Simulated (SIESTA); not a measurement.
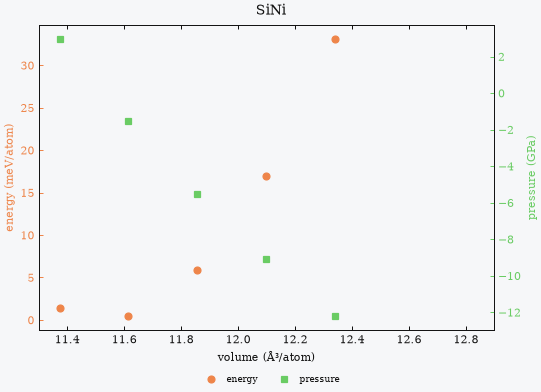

The figure shows the energy and pressure against volume for SiNi, space group Pnma (No. 62).

The given structure:
```
CELL_PARAMETERS angstrom
5.17310 0.00000 0.00000
0.00000 3.33810 0.00000
0.00000 0.00000 5.60490
ATOMIC_POSITIONS crystal
Ni 0.99221 0.75000 0.81248
Ni 0.50779 0.25000 0.31248
Ni 0.49221 0.75000 0.68752
Ni 0.00779 0.25000 0.18752
Si 0.67872 0.25000 0.91750
Si 0.82128 0.75000 0.41750
Si 0.17872 0.25000 0.58250
Si 0.32128 0.75000 0.08250
```

Method: DFT in numerical atomic orbitals with pseudopotentials, collinear spins; energies at scaled volumes of the given cell, shape and fractions fixed, counted from the fit's minimum, third-order Birch-Murnaghan fit (SIESTA 5.4.2). Level: LDA, collinear spin.

| setting | value |
| --- | --- |
| k mesh | 4×6×4 |
| occupations | Fermi–Dirac |
| smearing width | 0.05 eV |
| potentials | PseudoDojo 0.4 standard, converted to PSML, two zetas on semicore shells |
| program settings | basis DZP, mesh cutoff 800 Ry |

The points at volume 12.58 Å³/atom and 12.82 Å³/atom are left out of the plot. What values does the calculation give there?

| volume (Å³/atom) | energy (meV/atom) | pressure (GPa) |
| --- | --- | --- |
| 12.58 | 53.69 | −15.02 |
| 12.82 | 78.32 | −17.52 |

Limits of the calculation: mulliken charges of long orbitals; short basis over semicore shells; the atomic fractions, and in a volume scan the shape, are frozen while scaling, which makes layered, chain and framework solids too stiff.

Time and hardware: the LDA equation of state behind this (8 atoms in its input) took 35 min of wall time on one thread of AMD EPYC 9R45 (Zen 5). The host was shared, so the time is rough.
